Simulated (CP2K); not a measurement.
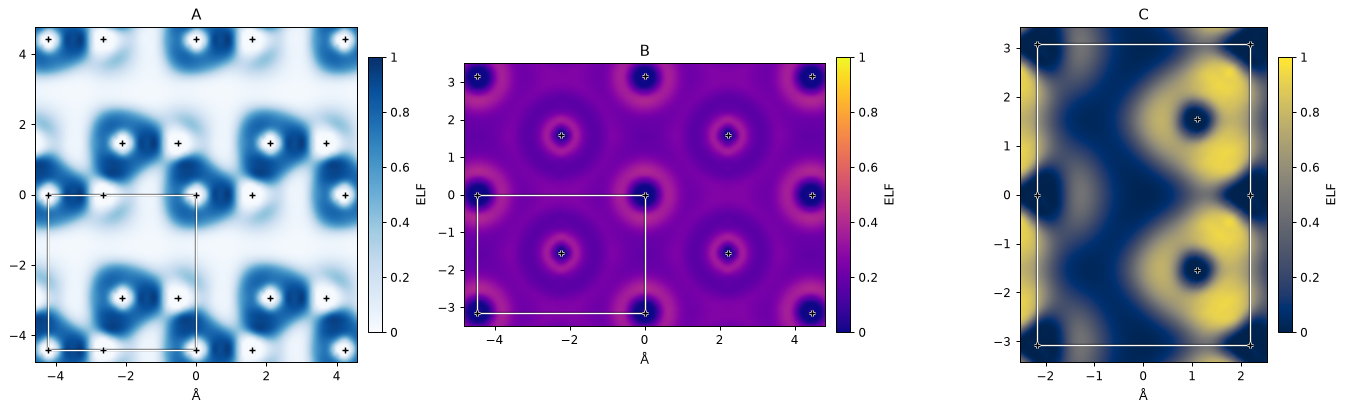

The electron localisation function of 3 systems, each on a plane through atoms (crosses mark nuclei in the plane).

Computed with Kohn-Sham DFT of a periodic cell, PBEsol, GTH-PBE with UZH-TZVP basis in CP2K.

System 1: BN, the (110) plane of the conventional cell. Space group P6₃mc; a cell that goes back to a database of computed crystals (as listed there, or changed since), not necessarily the ambient phase; computed pressure about −2 GPa in this cell.

System 2: ZnAg, the (100) plane of the conventional cell. Space group Cm; changed on purpose from its base cell (atoms moved at random by about 0.05 A); not relaxed (largest force 0.4 eV/Å); computed pressure about −3 GPa in this cell.

```
Ag Zn
1.0
    -3.15600    0.00000    3.15600
     3.15600    0.00000    3.15600
     0.00000    3.15600    0.00000
Ag Zn
2 2
Direct
  0.01540 0.00000 0.00157
  0.51540 0.50000 0.00157
  0.49607 0.00007 0.50620
  0.99607 0.50007 0.50620
```

System 3: SiC, the (101̄) plane of the conventional cell. Space group F-43m.

```
CELL_PARAMETERS angstrom
3.08157 1.77915 -2.51609
0.00000 3.55829 2.51609
3.08157 -1.77915 2.51609
ATOMIC_POSITIONS crystal
Si 0.00000 0.00000 0.00000
Si 0.00000 0.50000 0.50000
Si 0.50000 0.50000 0.00000
Si 0.50000 0.00000 0.50000
C 0.25000 0.75000 0.25000
C 0.25000 0.25000 0.75000
C 0.75000 0.25000 0.25000
C 0.75000 0.75000 0.75000
```

### Which map belongs to which system?

Panel A is system 1, BN: the plane holds N and B. B–N (1.57 Å): the ELF peaks at about 0.95 between the atoms, as expected for a polar covalent bond. Panel B is system 2, ZnAg: the plane holds Ag and Zn. Zn–Ag (2.74 Å): the ELF is about 0.25 at the midpoint: no shared electron pair shows on this line. Panel C is system 3, SiC: the plane holds Si and C. Si–C (1.89 Å): the ELF peaks at about 0.95 between the atoms: a shared electron pair.

Timing: 3 timed runs behind this (PBEsol single point; inputs of 2 to 4 atoms) needed 31 s to 2.8 min of wall time each, on 1 to 4 threads or MPI ranks of various Arm Neoverse processors. Launch command of the longest: `OMP_NUM_THREADS=1 cp2k.psmp -i sic_scf.inp -o sic_scf.out`. The hosts were shared, so the times are rough.
